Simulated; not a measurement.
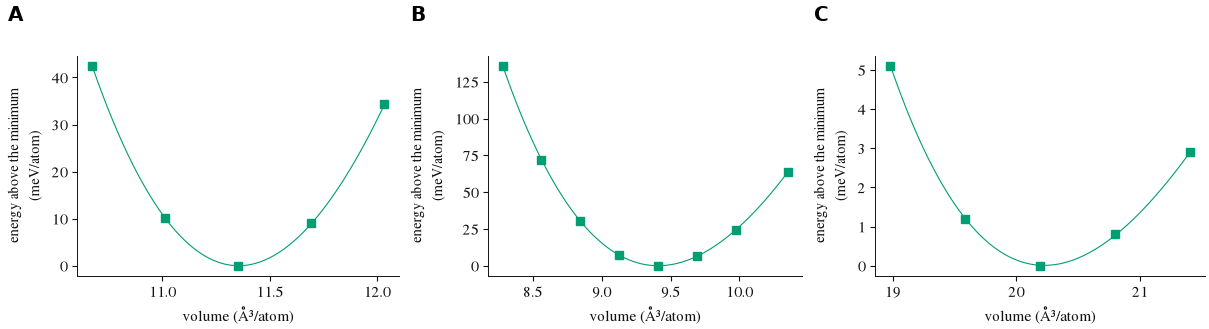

Each panel shows the energy above the minimum against volume for one of these solids: PbO, P4/nmm (No. 129); TaN, P6/mmm (No. 191); TiO, P-6m2 (No. 187).

Method: third-order Birch-Murnaghan fit to density functional energies at scaled volumes of the given relaxed cell, shape and atoms relaxed at each volume (as far as symmetry leaves them free); energies count from the fitted minimum; plane waves with PAW datasets, Γ-centred k mesh. Level: PBEsol, no spin polarisation.

Match the panels to the solids.

A is TaN (energy above the minimum from 0.0 meV/atom to 42.5 meV/atom, V0 11.35 Å³/atom, B0 299 GPa); B is TiO (energy above the minimum from 0.0 meV/atom to 136.0 meV/atom, V0 9.41 Å³/atom, B0 256 GPa); C is PbO (energy above the minimum from 0.0 meV/atom to 5.1 meV/atom, V0 20.22 Å³/atom, B0 16.9 GPa).

For PbO, limits of the calculation: pressure derivative unusual.

For TiO, limits of the calculation: no spin polarisation, a magnetic state may lie lower.

Timing: 18 of the runs behind this (inputs of 2 to 6 atoms) took 12 to 81 s of wall time each (median 20 s), on one thread of various AMD EPYC and Intel Xeon processors. The hosts were shared, so the times are rough. The program was a development build.
